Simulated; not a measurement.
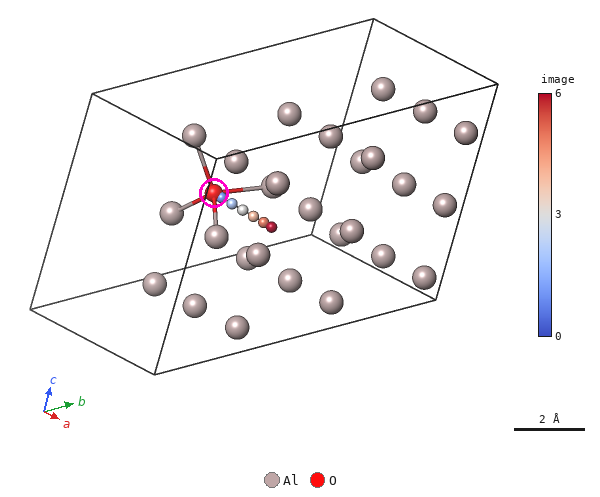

A search for the minimum-energy path of a defect cell of composition Al$_{27}$O (28 atoms in the cell) by the nudged elastic band. Images are numbered from 0 (start) to 6 (end). The start is drawn whole; smaller spheres mark the moving atoms (O) in the later images, joined by lines and coloured by the number of the image. A ball-and-stick model of the reduced simulation cell (origin moved), seen slightly off an axis. The moving atom is ringed, with any periodic copies. Lengths and directions refer to the drawn axes. Bonds to atoms that aren't drawn are left out.

The calculation used an electronic-structure code, DFT PBE, scalar-relativistic, plane waves, PAW. Run with plane-wave cutoff 420 eV; k-point mesh 3 × 3 × 3; Gaussian smearing 0.1 eV; 5 movable images; climbing image.

**What moves, how far, and at what cost in energy?**

The O atom travels furthest, 2.03 Å from end to end, along [1 1 −1], on a straight line. At the highest image its nearest neighbour (Al) is 1.75 Å away, against 1.89 Å at the start, and the surrounding atoms stand up to 0.21 Å off the mean of their end positions. The two ends have the same energy, and the highest point, image 3, lies 1.25 eV above the start. The band converged in 5 iterations, with a climbing image at the top.

Limits of the set-up: the cell has an odd number of electrons but was run without spin polarisation.

A run of the PBE path search behind this (28 atoms in its input) took 3.9 min of wall time on 4 threads of AMD EPYC 9R14 (Zen 4), with a peak memory of 2.9 GiB. Launch command: `dft run input.yaml --threads 4 --pin off --max-ram 8192MiB --backend cpu --events-out ev --progress --plain --runs-dir out`. The host was shared, and the program was a development build.
